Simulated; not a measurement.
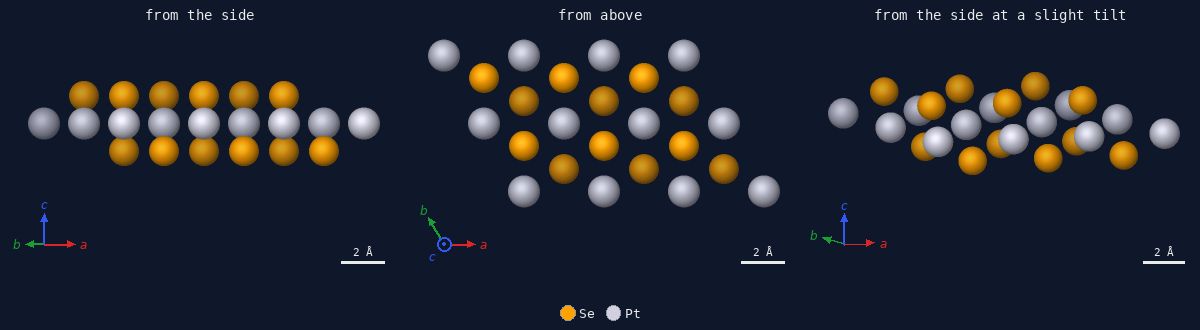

A spheres-only picture of a periodic sheet, seen from the side, from above and from the side at a slight tilt. The surface normal points up in side views; the vacuum is left out. 3×2 cells are drawn in the plane, with atoms at the edges repeated.

The cell holds 1 Pt, 2 Se.

What is exposed at the top and at the bottom?

The top face ends in Se, the bottom face in Se. The two faces are alike.

Give the thickness from the bottom atom to the top atom.

About 2.6 Å from the lowest to the highest atom.

Go down through the slab and list the planes.

Three planes: Se / Pt / Se.

The structure was taken from a structure as deposited in the Crystallography Open Database, from which a slab or single sheet was cut. The cell was then strained or its atoms displaced on purpose. The atoms were relaxed in a fixed cell with DFT PBE+D3(BJ), scalar-relativistic, plane waves, PAW.

Timing: the PBE+D3(BJ) relaxation behind this (3 atoms in its input) took 72 s of wall time on 2 threads of Arm Neoverse V2, with a peak memory of 0.78 GiB. The host was shared, and the program was a development build.
